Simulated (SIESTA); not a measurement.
**Si: 7 runs along one coordinate**

System: Si (P6₃/mmc, 4 atoms in the cell).
Method: Kohn-Sham DFT of a periodic cell, PBEsol, PseudoDojo 0.4 standard, converted to PSML, no spin polarisation (SIESTA 5.4.2).

The 7 runs differ only in the geometry, by an even scaling of the cell at fixed fractional positions. The structure derives from a Materials Project entry.

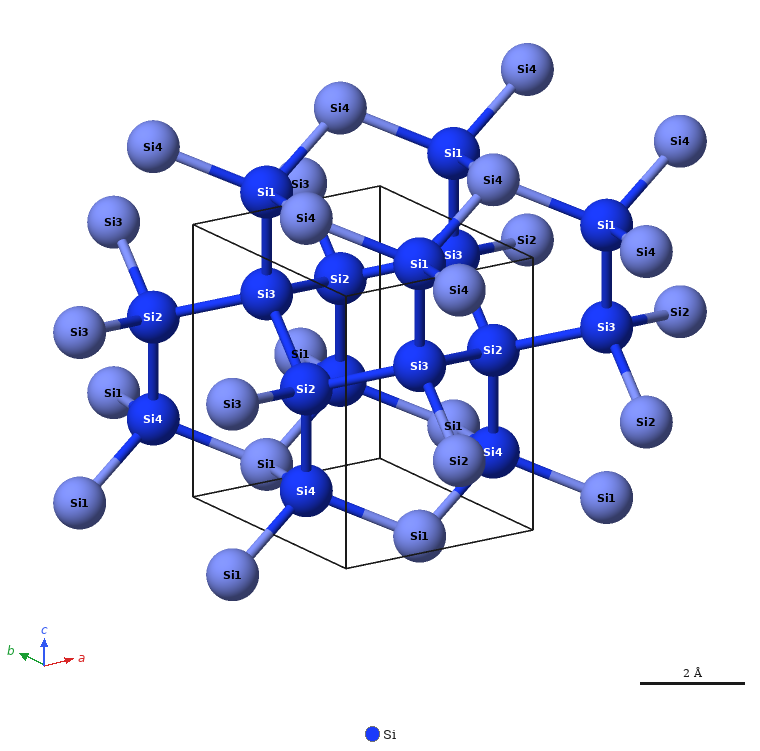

Figure 1. The structure of run 4 (ball-and-stick view of the cell of the calculation, repeated 2 × 2 × 1, seen at an oblique angle; neighbours outside the cell are drawn fainter; atoms are numbered from 1 in the order of the input). An atom can appear more than once, as a periodic image.

## Input of run 4
```
SystemName                      Si
SystemLabel                     Si
NumberOfSpecies                 1
NumberOfAtoms                   4
%block ChemicalSpeciesLabel
  1  14 Si
%endblock ChemicalSpeciesLabel

LatticeConstant                 1.0 Ang
%block LatticeVectors
     3.8313174605     0.0000000000     0.0000000000
    -1.9156587303     3.3180182508     0.0000000000
     0.0000000000     0.0000000000     6.3326220002
%endblock LatticeVectors
AtomicCoordinatesFormat         Fractional
%block AtomicCoordinatesAndAtomicSpecies
     0.6666666667     0.3333333333     0.9369905000  1  Si
     0.3333333333     0.6666666667     0.4369905000  1  Si
     0.6666666667     0.3333333333     0.5630095000  1  Si
     0.3333333333     0.6666666667     0.0630095000  1  Si
%endblock AtomicCoordinatesAndAtomicSpecies

%block kgrid.MonkhorstPack
    8   0   0  0.0
    0   8   0  0.0
    0   0   4  0.0
%endblock kgrid.MonkhorstPack
XC.Functional                   GGA
XC.Authors                      PBEsol
PAO.BasisSize                   DZP
PAO.EnergyShift                 0.003 Ry
Mesh.Cutoff                     500 Ry
OccupationFunction              FD
ElectronicTemperature           0.05 eV
MaxSCFIterations                120
SCF.MustConverge                false
SCF.Mixer.Method                Pulay
SCF.Mixer.Weight                0.25
SCF.Mixer.History               8
SCF.DM.Tolerance                5.0e-05
SCF.H.Tolerance                 1.0e-03 eV
WriteForces                     true
Charge.Mulliken                 end
Charge.Hirshfeld                end
Charge.Voronoi                  end
SaveRho                         true
SaveElectrostaticPotential      true
```

Command:
```bash
siesta < Si.fdf > Si.out 2>&1
```

Lattice vectors (Å) and fractional positions of run 4:
```
   3.831317    0.000000    0.000000
  -1.915659    3.318018    0.000000
   0.000000    0.000000    6.332622
Si  0.666667  0.333333  0.936990
Si  0.333333  0.666667  0.436990
Si  0.666667  0.333333  0.563010
Si  0.333333  0.666667  0.063009
```

Run 2 has the same physical settings and fractional positions; its lattice vectors (Å) are:
```
   3.779537    0.000000    0.000000
  -1.889768    3.273175    0.000000
   0.000000    0.000000    6.247036
```

## Results, with one run withheld

```csv
run,volume per atom (Å³),"free energy per atom, from the lowest run given (meV)",pressure (GPa),gap on the mesh (eV)
1,18.918,30.01,7.50,0.20
2,19.321,?,?,?
3,19.723,4.54,2.83,0.29
4,20.126,0.00,0.84,0.33
5,20.528,0.23,−0.97,0.37
6,20.931,4.78,−2.61,0.41
7,21.333,13.23,−4.08,0.44
```

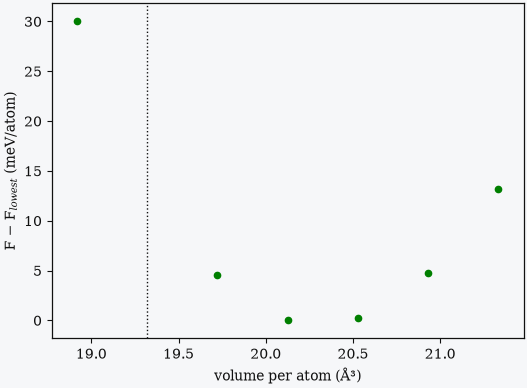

Figure 2. Free energy per atom of the runs given; the dotted line marks run 2.

Fit the runs given and predict run 2.

A cubic polynomial in V^(−2/3) (the Birch–Murnaghan form), fitted to the 6 runs given, misses them by under 0.01 meV per atom. With x = V^(−2/3) − 0.13467 Å⁻², it reads F = −0.38926 + 449.59 x + 7.231e+05 x² + 1.0598e+05 x³ (meV per atom). At run 2 it gives 14.34 meV per atom, and the run itself gives 14.34. The slope of the fit gives a pressure −dF/dV of 5.03 GPa there, and the run prints 5.03 GPa. The fit has its minimum at 20.305 Å³ per atom, where V d²F/dV² gives 91.5 GPa. Cell shape and fractional positions are held, so this is the stiffness under even scaling; the relaxed bulk modulus wasn't computed. The gap on the mesh goes, without turning, from 0.20 eV in run 1 to 0.44 eV in run 7; run 2 has 0.25 eV. These are gaps of this functional on this mesh, which can miss the band edges; they aren't the measured gap.

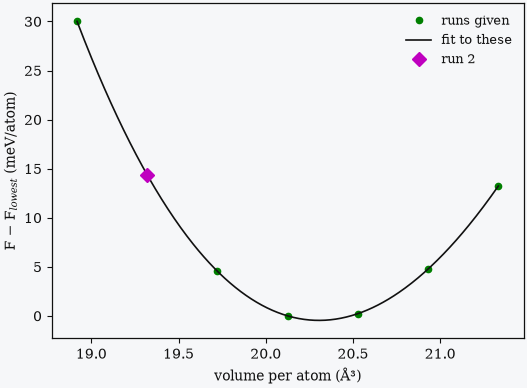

Figure 3. The fit and the withheld run.

## Some lines of the output (run 2)
```
[...]
outcell: Cell volume (Ang**3)        :     77.2826
stepf: Fermi-Dirac step function
siesta: Etot    =      -459.966007
siesta: FreeEng =      -459.966074
        iscf     Eharris(eV)        E_KS(eV)     FreeEng(eV)     dDmax    Ef(eV) dHmax(eV)
siesta: E_KS(eV) =             -460.0137
siesta: E_KS - E_eggbox =      -460.0137
siesta: Etot    =      -460.013717
siesta: FreeEng =      -460.014293
siesta:         Fermi =      -5.106237
siesta: Cell volume =         77.282597 Ang**3
    Orbital volume contribution        =           4.540843 eV
```

Notes: Points of doubt noted for this run: mulliken charges of long orbitals. With a small basis of atomic orbitals these values can differ much from converged plane-wave results.

Time and hardware: 7 timed runs behind this (PBEsol single point; inputs of 4 atoms) took 1.7 to 2.3 min of wall time each (median 2.1 min), on one thread of Intel Xeon at 2.5 GHz (Skylake/Cascade Lake). The hosts were shared, so the times are rough.
